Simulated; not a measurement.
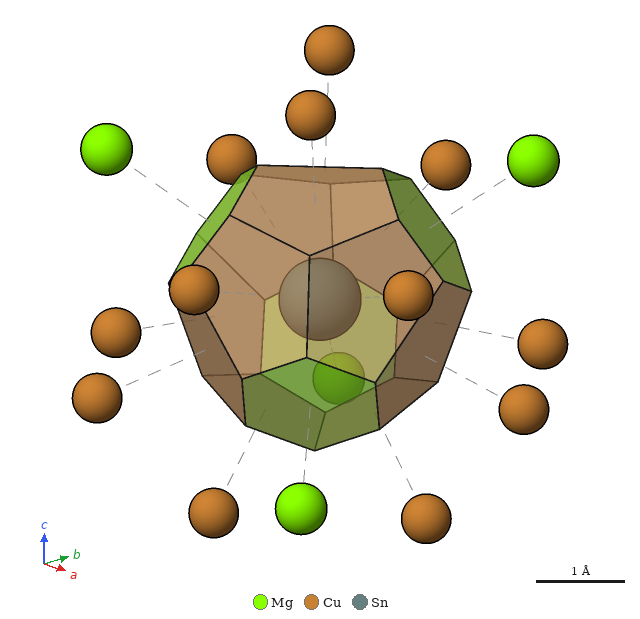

Voronoi–Dirichlet polyhedron, computed geometrically; every face belongs to one neighbour and no atomic radii are used. Central atom: Sn (4a) in MgCu4Sn; faces take the colour of the neighbour behind them. Origin: the end point of a relaxation in a fixed cell with DFT PBE, scalar-relativistic, plane waves, PAW.

MgCu4Sn, space group F-43m (No. 216), a = 6.939 Å, b = 6.939 Å, c = 6.939 Å, α = 90.00°, β = 90.00°, γ = 90.00°

| site | Wyckoff | x | y | z |
| --- | --- | --- | --- | --- |
| Mg | 4c | 0.2500 | 0.2500 | 0.2500 |
| Cu | 16e | 0.1245 | 0.3755 | 0.8755 |
| Sn | 4a | 0.0000 | 0.0000 | 0.0000 |

Question: How many faces does the cell have, and of which kinds?

Answer: 16 faces, index ⟨0,0,12,4⟩: the cell of a Frank–Kasper Z16 (Friauf) site.

Question: What is the volume of this Voronoi cell?

Answer: 15.9 Å³, against a mean of 13.9 Å³ per atom in this structure.

Question: Tabulate the neighbours by distance and solid angle.

Answer:
| neighbour | faces | distance (Å) | solid angle (% of sphere) |
| --- | --- | --- | --- |
| Cu | 12 | 2.88 | 76.3 |
| Mg | 4 | 3.00 | 23.7 |

The PBE relaxation behind this (6 atoms in its input) took 49 s on one thread of Arm Neoverse V2. Command: `dft run input.yaml --threads 1 --pin off --max-ram 2560MiB --backend cpu --events-out ev --progress --plain --runs-dir out`. The host was shared with other jobs. The program was a development build.
